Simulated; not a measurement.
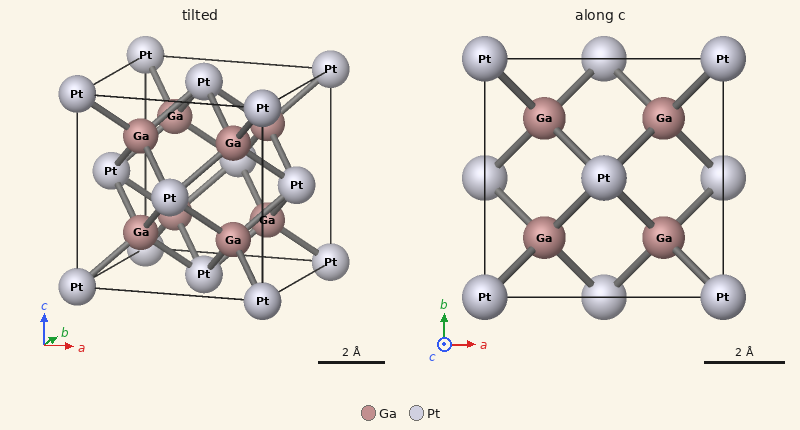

Shown here is a ball-and-stick view of the crystal, taken slightly off an axis and along the c axis. The wireframe shows the conventional unit cell.

Ga₂Pt, space group Fm-3m (No. 225), a = 6.01 Å, b = 6.01 Å, c = 6.01 Å, α = 90.00°, β = 90.00°, γ = 90.00°.

Computational set-up: DFT PBE, scalar-relativistic, plane waves, PAW, plane-wave cutoff 420 eV, k-points about 0.18 Å⁻¹ apart, Gaussian smearing of 0.15 eV, no spin polarisation.

Is it conducting or gapped at this level?

Answer. A metal: bands cross the Fermi level.

Under what pressure is the structure?

Answer. The computed pressure is 0.1 GPa, close to zero.

The structure was taken from a structure as deposited in the Crystallography Open Database. Earlier steps of the study may have refined or changed the cell and positions. An electronic-structure calculation with the program was run on it.

The PBE single point behind this (3 atoms in its input) took 4.7 s (wall time) on one thread of Arm Neoverse V1, with a peak memory of 0.36 GiB. The host was shared, so the time is rough. The program was a development build.
